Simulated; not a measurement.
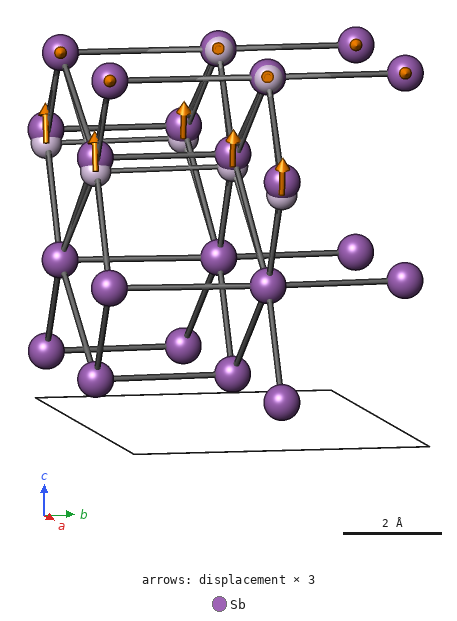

A constrained relaxation of a slab of composition Sb (cut from the R-3m phase). The starting structure is drawn faded, the final one solid; orange arrows show the displacements, 3 times their true length.

Style: ball-and-stick. Shown: the cell of the calculation, outlined in the plane, without the vacuum (origin shifted), slightly off an axis.

Case: clean slab, lower planes held. The slab is the (1 1 0) face of Sb. 8 atoms are held fixed.

Theory: DFT PBE+D3(BJ), scalar-relativistic, plane waves, PAW.

The input:
```yaml
crystal:
  lattice:
    - [8.8935614083, 0.0, 0.0]
    - [0.2437186956, 6.1971408622, 0.0]
    - [0.0, 0.0, 22.4848063837]
  atoms:
    - { symbol: Sb, position: [0.0138041431, 0.2638041431, 0.3557958144] }
    - { symbol: Sb, position: [0.5138041431, 0.2638041431, 0.3557958144] }
    - { symbol: Sb, position: [0.9861958569, 0.7361958569, 0.3557958144] }
    - { symbol: Sb, position: [0.4861958569, 0.7361958569, 0.3557958144] }
    - { symbol: Sb, position: [0.7638041431, 0.7638041431, 0.4519319381] }
    - { symbol: Sb, position: [0.2638041431, 0.7638041431, 0.4519319381] }
    - { symbol: Sb, position: [0.7361958569, 0.2361958569, 0.4519319381] }
    - { symbol: Sb, position: [0.2361958569, 0.2361958569, 0.4519319381] }
    - { symbol: Sb, position: [0.5138041431, 0.2638041431, 0.5480680619] }
    - { symbol: Sb, position: [0.0138041431, 0.2638041431, 0.5480680619] }
    - { symbol: Sb, position: [0.4861958569, 0.7361958569, 0.5480680619] }
    - { symbol: Sb, position: [0.9861958569, 0.7361958569, 0.5480680619] }
    - { symbol: Sb, position: [0.2638041431, 0.7638041431, 0.6442041856] }
    - { symbol: Sb, position: [0.7638041431, 0.7638041431, 0.6442041856] }
    - { symbol: Sb, position: [0.2361958569, 0.2361958569, 0.6442041856] }
    - { symbol: Sb, position: [0.7361958569, 0.2361958569, 0.6442041856] }
basis:
  ecutwfc: 420
kpoints:
  mp_grid: { grid: [2, 3, 1] }
hamiltonian:
  xc: pbe
  dispersion: d3bj
scf:
  occupations: { method: gaussian, width: 0.1 }
output:
  forces: true
  eigenvalues: true
  write_density: true
  write_potential: true
  elf: true
  volumetric_format: npy
relax:
  adjacent_minimum: "off"
  f_tol: 0.03
  max_steps: 70
  constraints: [{ sites: [0, 1, 2, 3, 4, 5, 6, 7] }]
efield:
  axis: 3
  dipole_correction: true
  ramp_width: 0.04
```

Run as
```bash
dft run input.yaml --threads 4 --pin off --max-ram 12288MiB --backend cpu --events-out ev --progress --plain --runs-dir out
```

Describe the change and its energy.

After 3 geometry steps the energy has fallen by 0.788 eV per cell of the calculation. Largest force component left free by the constraints: 1.2 eV/Å at the start, 0.02 eV/Å at the end. The largest moves, 0.29 Å, are those of Sb9, Sb10, Sb11 and Sb12. Sb11 goes at 18° to the normal (+c side). The cell doesn't change. Some distances before and after: Sb10–Sb16 3.291 → 2.971 Å, Sb5–Sb12 2.930 → 3.194 Å, Sb5–Sb11 3.291 → 3.414 Å, Sb10–Sb15 2.930 → 2.883 Å. Bond angles that change, for instance: Sb15–Sb13–Sb15 170.9° → 178.7°, Sb15–Sb10–Sb16 91.1° → 98.8°, Sb12–Sb10–Sb12 170.9° → 177.5°.

A run of the PBE+D3(BJ) relaxation behind this (16 atoms in its input) took 87 s (wall time) on 4 threads of Arm Neoverse V2, with a peak memory of 2.6 GiB. The host was shared, so the time is rough. The program was a development build.
